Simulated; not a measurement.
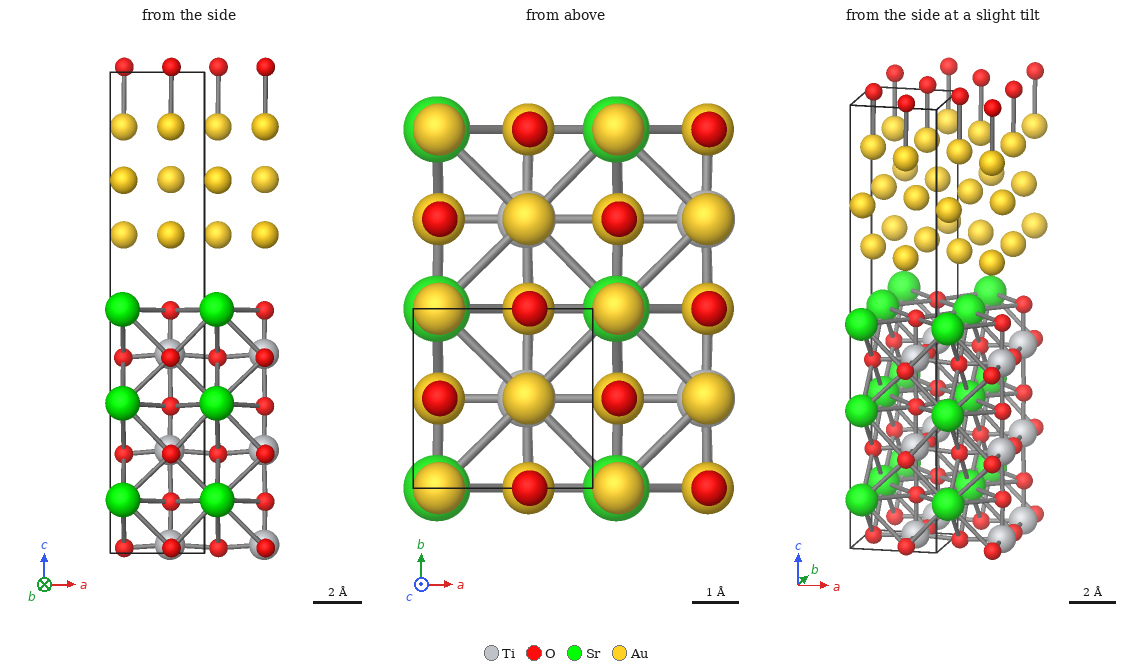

A ball-and-stick picture of a periodic stack of two materials, seen from the side, from above and from the side at a slight tilt; the box is the simulation cell in a reduced setting, and 2×2 cells are drawn in the plane (a layer on the cell's face shows at both ends).

Q: Give the two components and their Miller indices.

A: SrTiO3 (1 0 0) (Pm-3m, 15 atoms) and Au (1 0 0) (Fm-3m, 6 atoms).

Q: Give the in-plane cell and the period of the stack.

A: The in-plane vectors are 3.94 and 3.94 Å long, those of SrTiO3, to which Au is strained; the stack repeats after 20.1 Å.

The atoms and the stacking vector were relaxed with DFT PBE, scalar-relativistic, plane waves, PAW, the in-plane cell held. The two parents, named as they started, are listed structures, not always the stable forms, and thin layers can change their stacking on relaxation.

The PBE cell relaxation behind this (21 atoms in its input) took 25 min (wall time) on 4 threads of Intel Xeon 6975P-C (Granite Rapids), with a peak memory of 2.3 GiB. The host was shared, so the time is rough. The program was a development build.
